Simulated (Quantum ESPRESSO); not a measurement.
Geometry relaxation of WS2 (part 2 of 2)

WS2 (P1, 3 atoms in the cell); Kohn-Sham DFT of a periodic cell, PBEsol, GBRV 1.5 PBEsol, no spin polarisation (Quantum ESPRESSO 7.5); cutoff 761.92 eV, 6×6×6 k-mesh, fermi-dirac of 0.05 eV. The structure derives from an entry of the Crystallography Open Database.

Geometry of the input (Å; fractional positions):
```
1.5972  0.9432  6.1633
-1.5608  0.8801  6.1633
-0.0365  -1.8233  6.1633
W  0.0000  0.0000  0.0000
S  0.5810  0.5810  0.5810
S  0.7503  0.7503  0.7503
```

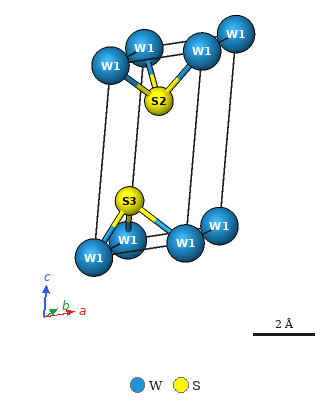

The geometry at step 2 of the log (ball-and-stick view of the reduced cell, seen slightly off an axis; atoms are numbered from 1 in the order of the input).

The program's output, continued
```
ATOMIC_POSITIONS (angstrom)
W                0.0083022265       -0.0005448884       -0.0125612029
S               -0.0040160390        0.0002742627       10.7502427619
S               -0.0042861875        0.0002706258       13.8780554408

     NEW-OLD atomic charge density approx. for the potential

     negative rho (up, down):  6.737E-02 0.000E+00

     Self-consistent Calculation

     iteration #  1     ecut=    56.00 Ry     beta= 0.50
     Davidson diagonalization with overlap
     ethr =  1.00E-06,  avg # of iterations =  3.0

     Threshold (ethr) on eigenvalues was too large:
     Diagonalizing with lowered threshold

     Davidson diagonalization with overlap
     ethr =  3.54E-09,  avg # of iterations =  5.5

     negative rho (up, down):  6.737E-02 0.000E+00

     total energy              =    -207.26429701 Ry
     estimated scf accuracy    <       0.00000101 Ry

     iteration #  2     ecut=    56.00 Ry     beta= 0.50
     Davidson diagonalization with overlap
     ethr =  3.87E-09,  avg # of iterations =  1.8

     negative rho (up, down):  6.737E-02 0.000E+00

     total energy              =    -207.26429697 Ry
     estimated scf accuracy    <       0.00000046 Ry

     iteration #  3     ecut=    56.00 Ry     beta= 0.50
     Davidson diagonalization with overlap
     ethr =  1.75E-09,  avg # of iterations =  2.0

     negative rho (up, down):  6.737E-02 0.000E+00

     total energy              =    -207.26429705 Ry
     estimated scf accuracy    <       0.00000039 Ry

     iteration #  4     ecut=    56.00 Ry     beta= 0.50
     Davidson diagonalization with overlap
     ethr =  1.52E-09,  avg # of iterations =  1.0

     negative rho (up, down):  6.737E-02 0.000E+00

     total energy              =    -207.26429710 Ry
     estimated scf accuracy    <          5.0E-09 Ry

     iteration #  5     ecut=    56.00 Ry     beta= 0.50
     Davidson diagonalization with overlap
     ethr =  1.91E-11,  avg # of iterations =  3.7

     negative rho (up, down):  6.737E-02 0.000E+00

     total energy              =    -207.26429710 Ry
     estimated scf accuracy    <          3.9E-09 Ry

     iteration #  6     ecut=    56.00 Ry     beta= 0.50
     Davidson diagonalization with overlap
     ethr =  1.52E-11,  avg # of iterations =  1.7

     negative rho (up, down):  6.737E-02 0.000E+00

     total energy              =    -207.26429710 Ry
     estimated scf accuracy    <          2.7E-10 Ry

     iteration #  7     ecut=    56.00 Ry     beta= 0.50
     Davidson diagonalization with overlap
     ethr =  1.04E-12,  avg # of iterations =  3.2

     negative rho (up, down):  6.737E-02 0.000E+00

     End of self-consistent calculation

     Number of k-points >= 100: set verbosity='high' to print the bands.

     the Fermi energy is    12.1322 ev

!    total energy              =    -207.26429710 Ry
     estimated scf accuracy    <          3.3E-11 Ry
     smearing contrib. (-TS)   =      -0.00000010 Ry
     internal energy E=F+TS    =    -207.26429701 Ry

     The total energy is F=E-TS. E is the sum of the following terms:
     one-electron contribution =     -80.71170310 Ry
     hartree contribution      =      51.15424958 Ry
     xc contribution           =     -57.84584734 Ry
     ewald contribution        =    -119.86099615 Ry

     convergence has been achieved in   7 iterations

     negative rho (up, down):  6.737E-02 0.000E+00

     Forces acting on atoms (cartesian axes, Ry/au):

     atom    1 type  1   force =     0.00092856    0.00007950    0.00050591
     atom    2 type  2   force =    -0.00071773   -0.00003457    0.00048397
     atom    3 type  2   force =    -0.00021083   -0.00004493   -0.00098987

     Total force =     0.001703     Total SCF correction =     0.000017

     Computing stress (Cartesian axis) and pressure

     negative rho (up, down):  6.737E-02 0.000E+00
          total   stress  (Ry/bohr**3)                   (kbar)     P=       -1.55
  -0.00004255  -0.00026423  -0.00000511           -6.26      -38.87       -0.75
  -0.00026423  -0.00002347   0.00000021          -38.87       -3.45        0.03
  -0.00000511   0.00000021   0.00003437           -0.75        0.03        5.06

     Energy error            =      1.7E-05 Ry
     Gradient error          =      9.9E-04 Ry/Bohr

     number of scf cycles    =   3
     number of bfgs steps    =   2

     energy             old  =    -207.2642796935 Ry
     energy             new  =    -207.2642971048 Ry

     CASE: energy            _new < energy            _old

     new trust radius        =       0.0016902035 bohr
     new conv_thr            =            1.0E-11 Ry

ATOMIC_POSITIONS (angstrom)
W                0.0091639599       -0.0004935936       -0.0123271806
S               -0.0046396316        0.0002526791       10.7507113991
S               -0.0045243283        0.0002409147       13.8773527812

     NEW-OLD atomic charge density approx. for the potential

     negative rho (up, down):  6.738E-02 0.000E+00

     Self-consistent Calculation

     iteration #  1     ecut=    56.00 Ry     beta= 0.50
     Davidson diagonalization with overlap
     ethr =  1.00E-06,  avg # of iterations =  2.0

     Threshold (ethr) on eigenvalues was too large:
     Diagonalizing with lowered threshold

     Davidson diagonalization with overlap
     ethr =  1.26E-09,  avg # of iterations =  5.7

     negative rho (up, down):  6.738E-02 0.000E+00

     total energy              =    -207.26429951 Ry
     estimated scf accuracy    <       0.00000027 Ry

     iteration #  2     ecut=    56.00 Ry     beta= 0.50
     Davidson diagonalization with overlap
     ethr =  1.05E-09,  avg # of iterations =  2.0

     negative rho (up, down):  6.738E-02 0.000E+00

     total energy              =    -207.26429950 Ry
     estimated scf accuracy    <       0.00000027 Ry

     iteration #  3     ecut=    56.00 Ry     beta= 0.50
     Davidson diagonalization with overlap
     ethr =  1.02E-09,  avg # of iterations =  1.9

     negative rho (up, down):  6.738E-02 0.000E+00

     total energy              =    -207.26429955 Ry
     estimated scf accuracy    <       0.00000005 Ry

     iteration #  4     ecut=    56.00 Ry     beta= 0.50
     Davidson diagonalization with overlap
     ethr =  1.90E-10,  avg # of iterations =  1.0

     negative rho (up, down):  6.738E-02 0.000E+00

     total energy              =    -207.26429956 Ry
     estimated scf accuracy    <          4.6E-09 Ry

     iteration #  5     ecut=    56.00 Ry     beta= 0.50
     Davidson diagonalization with overlap
     ethr =  1.76E-11,  avg # of iterations =  2.6

     negative rho (up, down):  6.738E-02 0.000E+00

     total energy              =    -207.26429956 Ry
     estimated scf accuracy    <          7.1E-10 Ry

     iteration #  6     ecut=    56.00 Ry     beta= 0.50
     Davidson diagonalization with overlap
     ethr =  2.72E-12,  avg # of iterations =  3.4

     negative rho (up, down):  6.738E-02 0.000E+00

     total energy              =    -207.26429956 Ry
     estimated scf accuracy    <          3.1E-11 Ry

     iteration #  7     ecut=    56.00 Ry     beta= 0.50
     Davidson diagonalization with overlap
     ethr =  1.19E-13,  avg # of iterations =  4.0

     negative rho (up, down):  6.738E-02 0.000E+00

     End of self-consistent calculation

     Number of k-points >= 100: set verbosity='high' to print the bands.

     the Fermi energy is    12.1337 ev

!    total energy              =    -207.26429956 Ry
     estimated scf accuracy    <          1.7E-12 Ry
     smearing contrib. (-TS)   =      -0.00000010 Ry
     internal energy E=F+TS    =    -207.26429946 Ry

     The total energy is F=E-TS. E is the sum of the following terms:
     one-electron contribution =     -80.77061177 Ry
     hartree contribution      =      51.18343648 Ry
     xc contribution           =     -57.84676590 Ry
     ewald contribution        =    -119.83035827 Ry

     convergence has been achieved in   7 iterations

     negative rho (up, down):  6.738E-02 0.000E+00

     Forces acting on atoms (cartesian axes, Ry/au):

     atom    1 type  1   force =    -0.00013737    0.00004510    0.00004626
     atom    2 type  2   force =    -0.00009644   -0.00002062    0.00027164
     atom    3 type  2   force =     0.00023382   -0.00002448   -0.00031789

     Total force =     0.000513     Total SCF correction =     0.000005

     Computing stress (Cartesian axis) and pressure

     negative rho (up, down):  6.738E-02 0.000E+00
          total   stress  (Ry/bohr**3)                   (kbar)     P=       -0.97
  -0.00004025  -0.00026219  -0.00000650           -5.92      -38.57       -0.96
  -0.00026219  -0.00002082   0.00000026          -38.57       -3.06        0.04
  -0.00000650   0.00000026   0.00004125           -0.96        0.04        6.07

     Energy error            =      2.5E-06 Ry
     Gradient error          =      3.2E-04 Ry/Bohr

     bfgs converged in   4 scf cycles and   3 bfgs steps
     (criteria: energy <  1.0E-05 Ry, force <  4.0E-04 Ry/Bohr)

     End of BFGS Geometry Optimization

     Final energy             =    -207.2642995594 Ry

     File ./tmp/pwscf.bfgs deleted, as requested
Begin final coordinates

ATOMIC_POSITIONS (angstrom)
W                0.0091639599       -0.0004935936       -0.0123271806
S               -0.0046396316        0.0002526791       10.7507113991
S               -0.0045243283        0.0002409147       13.8773527812
End final coordinates

=------------------------------------------------------------------------------=
   JOB DONE.
=------------------------------------------------------------------------------=
```

Trajectory as extended XYZ (Å, eV, eV/Å), 4 frames, from step=0 to step=3
```
3
Lattice="1.5972 0.9432 6.1633 -1.5608 0.8801 6.1633 -0.0365 -1.8233 6.1633" Properties=species:S:1:pos:R:3:forces:R:3 step=0 energy=-2819.96682
W     0.0000    0.0000    0.0000    0.2944  -0.0242  -0.6016
S     0.0000    0.0000   10.7427   -0.1324   0.0119   0.3290
S     0.0000    0.0000   13.8730   -0.1620   0.0123   0.2726
3
Lattice="1.5972 0.9432 6.1633 -1.5608 0.8801 6.1633 -0.0365 -1.8233 6.1633" Properties=species:S:1:pos:R:3:forces:R:3 step=1 energy=-2819.97419
W     0.0061   -0.0005   -0.0124    0.0963  -0.0016   0.0047
S    -0.0027    0.0002   10.7495   -0.0562   0.0010   0.0287
S    -0.0033    0.0003   13.8787   -0.0400   0.0005  -0.0334
3
Lattice="1.5972 0.9432 6.1633 -1.5608 0.8801 6.1633 -0.0365 -1.8233 6.1633" Properties=species:S:1:pos:R:3:forces:R:3 step=2 energy=-2819.97442
W     0.0083   -0.0005   -0.0126    0.0239   0.0020   0.0130
S    -0.0040    0.0003   10.7502   -0.0185  -0.0009   0.0124
S    -0.0043    0.0003   13.8781   -0.0054  -0.0012  -0.0255
3
Lattice="1.5972 0.9432 6.1633 -1.5608 0.8801 6.1633 -0.0365 -1.8233 6.1633" Properties=species:S:1:pos:R:3:forces:R:3 step=3 energy=-2819.97446
W     0.0092   -0.0005   -0.0123   -0.0035   0.0012   0.0012
S    -0.0046    0.0003   10.7507   -0.0025  -0.0005   0.0070
S    -0.0045    0.0002   13.8774    0.0060  -0.0006  -0.0082
```

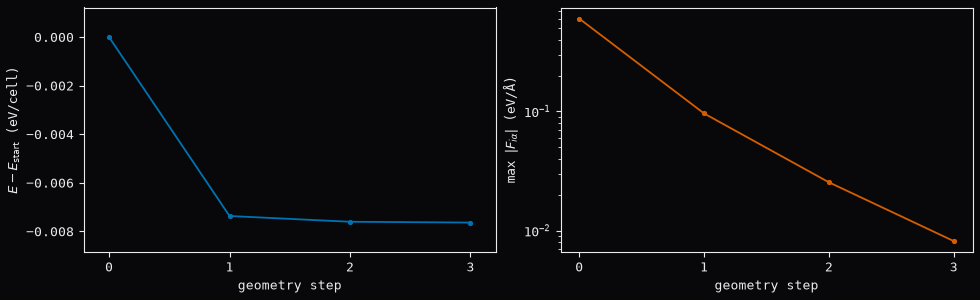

Progress of the relaxation, step by step (steps are counted from 0).

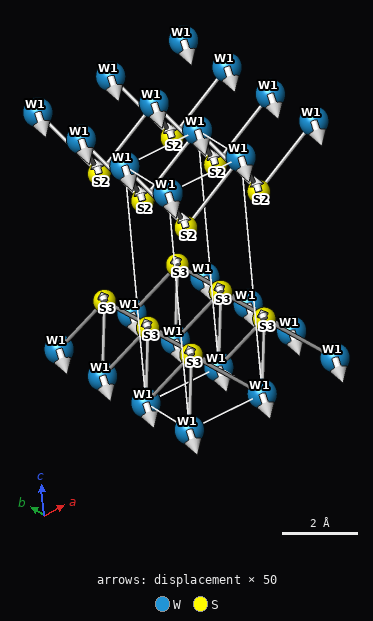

The starting structure with the displacements as white arrows, magnified 50 times (ball-and-stick view of the reduced cell, repeated 2 × 3 × 1, seen slightly off an axis). The atom that moves furthest is W1 (0.015 Å). Largest moves by element: W 0.015 Å, S 0.009 Å. The cell stays as it was. Distances before and after: W1–S2 2.439 → 2.417 Å, W1–S3 2.367 → 2.387 Å. The space group stays P1 (No. 1). After 3 geometry steps the energy has fallen by 7.6 meV per cell of the calculation. Largest force component: 0.6 eV/Å at the start, 0.0082 eV/Å at the end. (Atoms are counted from 1 in the order of the input.)

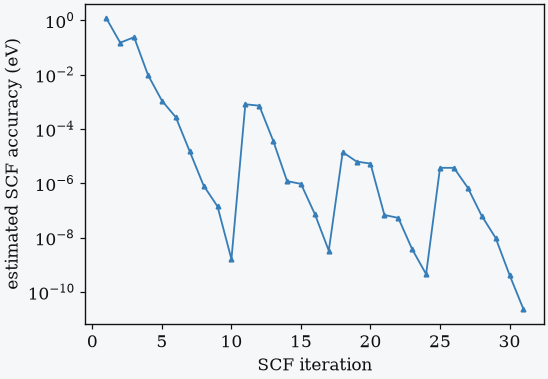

Convergence of the self-consistent field: estimated SCF accuracy against the iteration. The field takes 31 iterations in all.

Results in brief

- outcome: converged
- space group (tolerance 0.01 Å): P1 (1)
- electrons treated: 26
- free energy: −2819.9745 eV
- Fermi energy: 12.134 eV
- gap on the k-point mesh: 0.98 eV
- pressure: −0.10 GPa
- final volume: 53.21 Å³
- largest force (length of the vector) at the end: 0.010 eV/Å
- final cell: a = 6.436 Å, b = 6.419 Å, c = 6.427 Å, α = 27.96°, β = 28.93°, γ = 28.45°
- wall time: 3.1 min (CPU time 6.2 min)
- peak memory: 0.64 GiB

Remarks

Notes on the run: negative rho. Spin–orbit coupling is left out, which matters for W.

Hardware used: 2 MPI ranks of AMD EPYC 9R45 (Zen 5). The host was shared with other jobs.
